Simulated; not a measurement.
**Two runs on P**

System: P (Imma, 2 atoms in the cell).
Method of the first run: DFT PBE, scalar-relativistic, plane waves, PAW, no spin polarisation.

The structure derives from a Materials Project entry. Text and figures count atoms from 1; the logs count them from 0 in places.

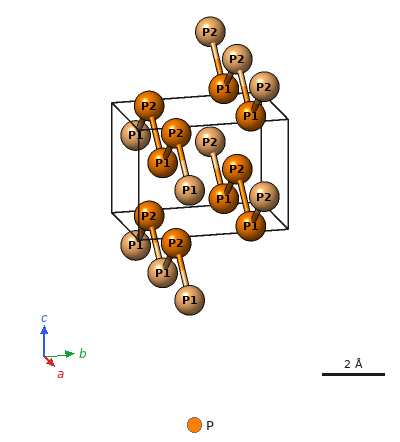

Figure 1. The structure (ball-and-stick view of the cell 2 times as large as that of the calculation, set on its symmetry axes, seen slightly off an axis; neighbours outside the cell are drawn fainter; atoms are numbered from 1 in the order of the input).

## Input file, the first run
```yaml
crystal:
  lattice:
    - [3.3830200862, 0.0, 0.0]
    - [1.6915100431, -2.5151650373, 1.8589441358]
    - [1.6915100431, -2.5151650373, -1.8589441358]
  atoms:
    - { symbol: P, position: [0.75, 0.30330911, 0.19669089] }
    - { symbol: P, position: [0.25, 0.69669089, 0.80330911] }
basis:
  ecutwfc: 420
  fft_grid_basis: typed
kpoints:
  mp_grid: { grid: [12, 12, 12] }
hamiltonian:
  xc: pbe
  pseudopotentials: { kind: paw }
scf:
  occupations: { method: gaussian, width: 0.05 }
output:
  forces: true
  stress: true
  eigenvalues: true
  bader: true
  write_density: true
  volumetric_format: npy
  elf: true
```

Launched with:
```bash
dft run input.yaml --threads 1 --pin off --max-ram 2560MiB --backend cpu --events-out ev --progress --plain --runs-dir out
```

Hardware: 1 thread of Arm Neoverse N1, 98 GiB of memory available, shared host.

## Output, shortened to warnings, some set-up lines, iterations and results (the first run)
```
Basis set: ecut = 420 eV, 607 PW (Γ), exchange–correlation on 48×48×48 points (8 copies of the dense FFT grid, shifted against one another)
Symmetry: 8 space group operations
k-points: 280 of 1728
Initial density: superposition of atomic densities (neutral atoms: chi_scale 0, normalization atom), corrected by the library's trained network
[...]
SCF iter   1: F=—  HF=-1511.235684 eV  |F-HF|=—  |Δ(HF+E_count)|=         —  Δρ=3.21e-3  dr2=2.81e-3  ethr=1.77e-3  ⟨swp⟩=6.3  Hψ=22367  notcnv=0
SCF iter   2: F=—  HF=-1511.235069 eV  |F-HF|=—  |Δ(HF+E_count)|=   6.16e-4  Δρ=1.91e-3  dr2=1.07e-3  ethr=2.81e-5  ⟨swp⟩=2.1  Hψ=5860  notcnv=0
SCF iter   3: F=—  HF=-1511.235081 eV  |F-HF|=—  |Δ(HF+E_count)|=   1.21e-5  Δρ=5.20e-4  dr2=1.21e-4  ethr=1.07e-5  ⟨swp⟩=2.2  Hψ=3964  notcnv=0
SCF iter   4: F=—  HF=-1511.235040 eV  |F-HF|=—  |Δ(HF+E_count)|=   4.14e-5  Δρ=1.49e-4  dr2=6.47e-6  ethr=1.21e-6  ⟨swp⟩=2.4  Hψ=3701  notcnv=0
SCF iter   5: F=—  HF=-1511.235035 eV  |F-HF|=—  |Δ(HF+E_count)|=   4.67e-6  Δρ=3.39e-5  dr2=4.83e-7  ethr=6.47e-8  ⟨swp⟩=2.1  Hψ=3861  notcnv=0
SCF iter   6: F=-1511.235035 eV  HF=-1511.235035 eV  |F-HF|=3.80e-8  |Δ(HF+E_count)|=   1.23e-7  Δρ=1.25e-5  dr2=5.83e-8  ethr=1.00e-9  ⟨swp⟩=7.3  Hψ=14579  notcnv=0
SCF 1 converged in 6 iterations: F = -1511.235035 eV  dr2 = 5.83e-8
SCF converged after 6 iterations
Free energy (F): -1511.235035 eV
Harris-Foulkes:  -1511.235035 eV  (|F-HF|=3.80e-8)
Internal energy: -1511.234746 eV  (E = F + TS)
E sigma→0 (E₀):  -1511.234890 eV
Entropy (-TS):   -0.000289 eV (-0.144 meV/atom)
Fermi energy:    10.293292 eV
--- Per-component energies (eV) ---
  E_band       = 32.059666
  E_kinetic    = 141.508129
  E_local      = -71.175311  (includes V_loc(G=0)·N_el)
  E_nonlocal   = 67.394501
  E_hartree    = 15.855469
  E_xc         = -123.528578
  E_vxc        = -122.404457  (∫ρ·V_xc dr)
  E_paw        = -1138.552210  (= ΣΔE_a)
  E_vpaw       = -14.973292  (= ΣTr[D̂ρ^β])
  E_aug_tail   = 0.000006  (compensation charges beyond the density's cutoff)
  E_ewald      = -402.736752
  E_smearing   = -0.000289  (= −TS)
  E_closure    = -0.000000  (closes the sum)
  Σ components = -1511.235035   (vs F -1511.235035, Δ=0.00e0)
--- Forces (eV/Å), atoms counted from 1 ---
  atom   1  P      0.00000000     0.00000000    -0.36511423
  atom   2  P      0.00000000     0.00000000     0.36511423
  max |Σ_I F_I| component: 0.00e0 eV/Å
--- Stress (GPa, compression-positive) ---
        3.852709       0.000000       0.000000
        0.000000       1.520818       0.000000
        0.000000       0.000000       2.797745
  P = ⅓ Tr σ = 2.7238 GPa (27.238 kbar)
--- Bader charges: 2 sites ---
  site symbol  charge [e]  shift [e]
     0      P      0.0000     0.0000
     1      P      0.0000     0.0000
  estimated error of the sums over rays = 2.2e-4 e
```

The input of the second run differs as follows (lines with − go, lines with + come):
```diff
-    - [3.3830200862, 0.0, 0.0]
-    - [1.6915100431, -2.5151650373, 1.8589441358]
-    - [1.6915100431, -2.5151650373, -1.8589441358]
+    - [3.2046274734, 0.0, 0.0]
+    - [1.6023137367, -2.3825359511, 1.7609187345]
+    - [1.6023137367, -2.3825359511, -1.7609187345]
```

What does this change do to the results?

With the same functional and potentials, the second run lies 188.5 meV per atom higher. The pressure goes from 2.72 to 25.10 GPa. The largest force goes from 0.365 to 1.783 eV/Å. The volume per atom goes from 15.82 to 13.44 Å³. The number of SCF iterations is the same. The plane waves at Γ go from 607 to 519.

## Output, shortened to warnings, some set-up lines, iterations and results (the second run)
```
Basis set: ecut = 420 eV, 519 PW (Γ), exchange–correlation on 48×48×48 points (8 copies of the dense FFT grid, shifted against one another)
Symmetry: 8 space group operations
k-points: 280 of 1728
Initial density: superposition of atomic densities (neutral atoms: chi_scale 0, normalization atom), corrected by the library's trained network
[...]
SCF iter   1: F=—  HF=-1510.858648 eV  |F-HF|=—  |Δ(HF+E_count)|=         —  Δρ=4.34e-3  dr2=3.65e-3  ethr=1.77e-3  ⟨swp⟩=6.1  Hψ=21977  notcnv=0
SCF iter   2: F=—  HF=-1510.858120 eV  |F-HF|=—  |Δ(HF+E_count)|=   5.27e-4  Δρ=2.60e-3  dr2=1.34e-3  ethr=3.65e-5  ⟨swp⟩=1.6  Hψ=5228  notcnv=0  defer=1
SCF iter   3: F=—  HF=-1510.858016 eV  |F-HF|=—  |Δ(HF+E_count)|=   1.05e-4  Δρ=5.40e-4  dr2=1.02e-4  ethr=1.34e-5  ⟨swp⟩=2.1  Hψ=3914  notcnv=0  defer=1
SCF iter   4: F=—  HF=-1510.857978 eV  |F-HF|=—  |Δ(HF+E_count)|=   3.81e-5  Δρ=1.63e-4  dr2=5.62e-6  ethr=1.02e-6  ⟨swp⟩=2.2  Hψ=3708  notcnv=0  defer=1
SCF iter   5: F=—  HF=-1510.857975 eV  |F-HF|=—  |Δ(HF+E_count)|=   2.31e-6  Δρ=3.82e-5  dr2=5.10e-7  ethr=5.62e-8  ⟨swp⟩=2.1  Hψ=3702  notcnv=0  defer=1
SCF iter   6: F=-1510.857975 eV  HF=-1510.857975 eV  |F-HF|=3.26e-8  |Δ(HF+E_count)|=   1.64e-7  Δρ=1.27e-5  dr2=4.88e-8  ethr=1.00e-9  ⟨swp⟩=6.6  Hψ=13533  notcnv=0
SCF 1 converged in 6 iterations: F = -1510.857975 eV  dr2 = 4.88e-8
SCF converged after 6 iterations
Free energy (F): -1510.857975 eV
Harris-Foulkes:  -1510.857975 eV  (|F-HF|=3.26e-8)
Internal energy: -1510.857444 eV  (E = F + TS)
E sigma→0 (E₀):  -1510.857710 eV
Entropy (-TS):   -0.000531 eV (-0.265 meV/atom)
Fermi energy:    12.777888 eV
--- Per-component energies (eV) ---
  E_band       = 50.733270
  E_kinetic    = 149.846937
  E_local      = -50.672493  (includes V_loc(G=0)·N_el)
  E_nonlocal   = 68.011687
  E_hartree    = 12.678583
  E_xc         = -126.761662
  E_vxc        = -126.655410  (∫ρ·V_xc dr)
  E_paw        = -1138.804527  (= ΣΔE_a)
  E_vpaw       = -15.153929  (= ΣTr[D̂ρ^β])
  E_aug_tail   = 0.000007  (compensation charges beyond the density's cutoff)
  E_ewald      = -425.155976
  E_smearing   = -0.000531  (= −TS)
  E_closure    = 0.000000  (closes the sum)
  Σ components = -1510.857975   (vs F -1510.857975, Δ=0.00e0)
--- Forces (eV/Å), atoms counted from 1 ---
  atom   1  P      0.00000000     0.00000000    -1.78263752
  atom   2  P      0.00000000     0.00000000     1.78263752
  max |Σ_I F_I| component: 0.00e0 eV/Å
--- Stress (GPa, compression-positive) ---
       32.957289       0.000000       0.000000
        0.000000      19.404538       0.000000
        0.000000       0.000000      22.946954
  P = ⅓ Tr σ = 25.1029 GPa (251.029 kbar)
--- Bader charges: 2 sites ---
  site symbol  charge [e]  shift [e]
     0      P      0.0000     0.0000
     1      P      0.0000     0.0000
  estimated error of the sums over rays = 2.9e-4 e
```

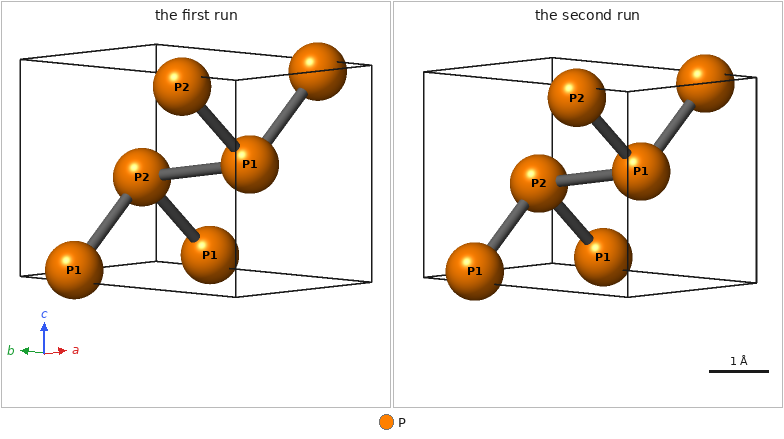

Figure 2. The two input geometries at one scale (ball-and-stick view of the cell 2 times as large as that of the calculation, set on its symmetry axes, seen at an oblique angle). No atom moves by more than 0.005 Å relative to the cell. The drawn cell changes as follows: a 3.383 → 3.205 Å (−5.3 %), b 5.030 → 4.765 Å (−5.3 %), c 3.718 → 3.522 Å (−5.3 %); the volume changes by −15.0 %. Among the contacts that change: P1–P2 2.546 → 2.412 Å.

## The two runs side by side

| quantity | the first run | the second run |
| --- | --- | --- |
| outcome | converged | converged |
| free energy per atom (eV) | −755.6175 | −755.4290 |
| gap on the mesh (eV) | 0.00 | 0.00 |
| pressure (GPa) | 2.72 | 25.10 |
| volume per atom (Å³) | 15.82 | 13.44 |
| largest force (eV/Å) | 0.365 | 1.783 |
| SCF iterations | 6 | 6 |
| irreducible k-points | 280 | 280 |
| plane waves at Γ | 607 | 519 |
| wall time (shared host) | 38 s | 43 s |

For the second run: The cell is under a pressure of 25 GPa at this level, so it is not at its volume of zero pressure.
